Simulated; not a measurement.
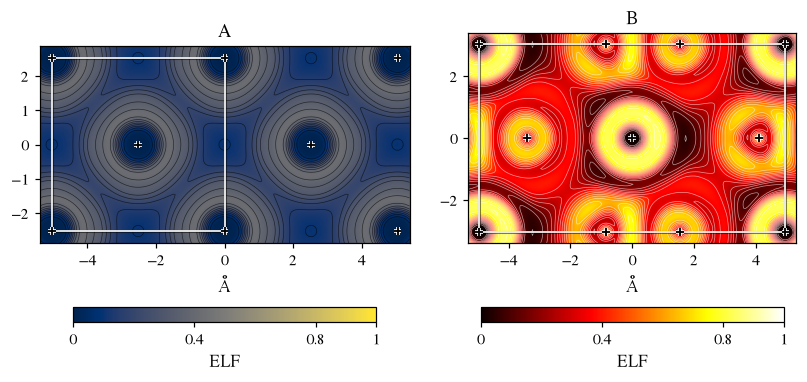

The ELF of 2 systems, each on a plane through atoms (crosses mark nuclei in the plane).

Theory: DFT PBE, scalar-relativistic, plane waves, PAW.

System 1: Pb, the (010) plane of the conventional cell. Space group Fm-3m.

```
CELL_PARAMETERS angstrom
5.04200 0.00000 0.00000
0.00000 5.04200 0.00000
0.00000 0.00000 5.04200
ATOMIC_POSITIONS crystal
Pb 0.00000 0.00000 0.00000
Pb 0.50000 0.50000 0.00000
Pb 0.50000 0.00000 0.50000
Pb 0.00000 0.50000 0.50000
```

System 2: LaSi3Ir, the (11̄0) plane of the conventional cell. Space group I4mm; computed without spin polarisation.

```cif
data_structure
_symmetry_space_group_name_H-M 'P 1'
_symmetry_Int_Tables_number 1
_cell_length_a 4.2990
_cell_length_b 4.2990
_cell_length_c 9.8964
_cell_angle_alpha 90.000
_cell_angle_beta 90.000
_cell_angle_gamma 90.000
_cell_volume 182.90
loop_
_atom_site_label
_atom_site_type_symbol
_atom_site_fract_x
_atom_site_fract_y
_atom_site_fract_z
_atom_site_occupancy
La1 La 0.00000 0.00000 0.99849 1
La2 La 0.50000 0.50000 0.49849 1
Si1 Si 0.00000 0.50000 0.26228 1
Si2 Si 0.50000 0.00000 0.76228 1
Si3 Si 0.50000 0.00000 0.26228 1
Si4 Si 0.00000 0.50000 0.76228 1
Si5 Si 0.00000 0.00000 0.41235 1
Si6 Si 0.50000 0.50000 0.91235 1
Ir1 Ir 0.00000 0.00000 0.65410 1
Ir2 Ir 0.50000 0.50000 0.15410 1
```

### Which map belongs to which system?

Panel A is system 1, Pb: the plane holds Pb. Pb–Pb (3.57 Å): the ELF is about 0.20 at the midpoint; no shared electron pair shows on this line. Panel B is system 2, LaSi3Ir: the plane holds La, Si and Ir. Si–Ir (2.39 Å): the ELF peaks at about 0.75 in the valence shell of Si, 0.8 Å from its nucleus, and is about 0.45 at the midpoint.

Of two timed runs behind this (PBE cell relaxation), the shorter took 8.3 s of wall time and the longer 2.8 min, on 1 to 2 threads of Arm Neoverse V1. Launch command of the longer: `dft run input.yaml --threads 2 --pin off --max-ram 5120MiB --backend cpu --events-out ev --progress --plain --runs-dir out`. The hosts were shared, and the program was a development build.
